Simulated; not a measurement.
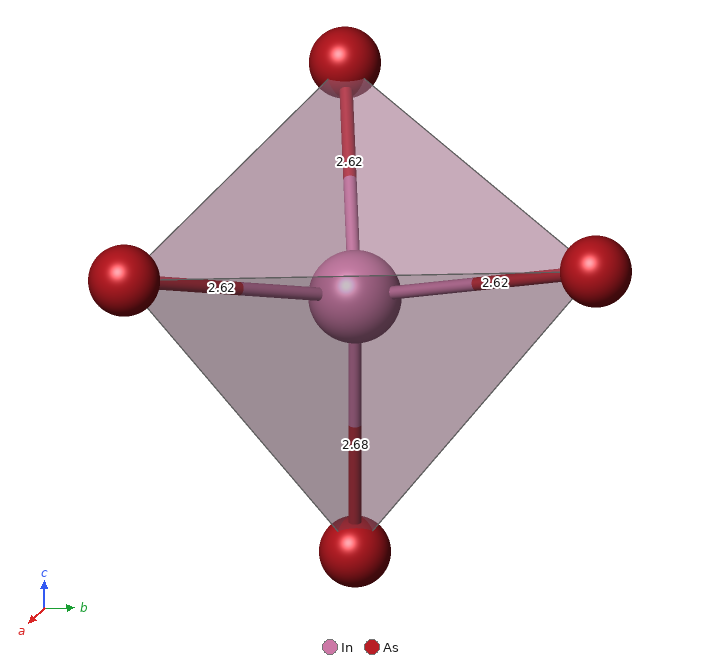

The InAs4 unit about In in InGaAs2. The structure is the input geometry of an electronic-structure calculation and need not be at equilibrium.

InGaAs2, space group R3m:H (No. 160), a = 4.229 Å, b = 4.229 Å, c = 20.702 Å, α = 90.00°, β = 90.00°, γ = 120.00°

```json
{"site": "In", "Wyckoff": "3a", "x": "0.3333", "y": "0.6667", "z": "0.2915"}
{"site": "Ga", "Wyckoff": "3a", "x": "0.0000", "y": "0.0000", "z": "0.1248"}
{"site": "As1", "Wyckoff": "3a", "x": "0.0000", "y": "0.0000", "z": "0.0048"}
{"site": "As2", "Wyckoff": "3a", "x": "0.3333", "y": "0.6667", "z": "0.1623"}
```

**Compute the usual distortion measures of this polyhedron.**

It is closest to the tetrahedron.

| measure | value |
| --- | --- |
| mean bond length | 2.638 Å |
| bond-length distortion index (Baur) | 0.007 |
| effective coordination number (Hoppe) | 3.99 |
| shape measure against the tetrahedron | 0.07 |
| shape measure against the see-saw | 9.26 |
| centre off the ligands' centroid by | 0.05 Å |
| polyhedral volume | 9.39 Å³ |
| quadratic elongation | 1.002 |
| bond-angle variance | 5.3 deg² |
| τ4 | 0.97 |
